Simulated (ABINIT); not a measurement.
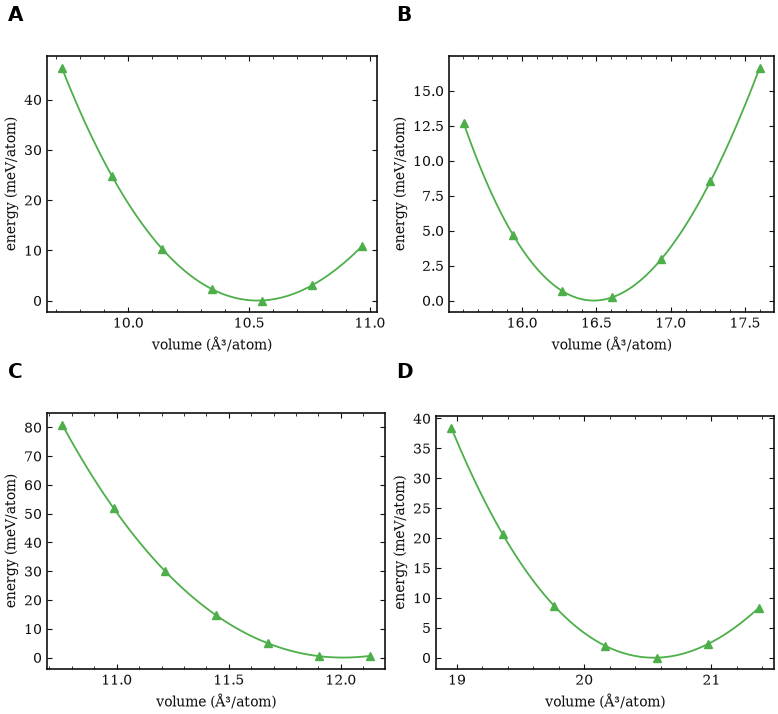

Each panel shows the energy against volume for one of these solids: Al, Fm-3m (No. 225); GaN, F-43m (No. 216); Si, Fd-3m (No. 227); SiC, F-43m (No. 216).

Computed with ABINIT 10.8.3: plane-wave DFT, no spin polarisation; energies at scaled volumes of the given cell, shape and fractions fixed, counted from the fit's minimum, third-order Birch-Murnaghan fit. Level: revPBE.

### Match the panels to the solids.

A is SiC (energy from 0.02 meV/atom to 46.32 meV/atom, V0 10.54 Å³/atom, B0 209 GPa); B is Al (energy from 0.22 meV/atom to 16.63 meV/atom, V0 16.48 Å³/atom, B0 79.3 GPa); C is GaN (energy from 0.49 meV/atom to 80.87 meV/atom, V0 12.01 Å³/atom, B0 161 GPa); D is Si (energy from 0.01 meV/atom to 38.44 meV/atom, V0 20.55 Å³/atom, B0 86.6 GPa).

For Al, limits of the calculation: pressures at fixed basis lie under the slope of the energies.

For GaN, limits of the calculation: pressures at fixed basis lie under the slope of the energies; the cutoff is too low for a sound stress, which is left out.

For Si, limits of the calculation: pressures at fixed basis lie under the slope of the energies.

For SiC, limits of the calculation: pressures at fixed basis lie under the slope of the energies.

Timing: 4 timed runs behind this (revPBE equation of state) took 28 s to 2.1 min of wall time each, on one thread of various Arm Neoverse processors. Launch command: `abinit run.abi > log 2>&1`. The hosts were shared with other jobs.
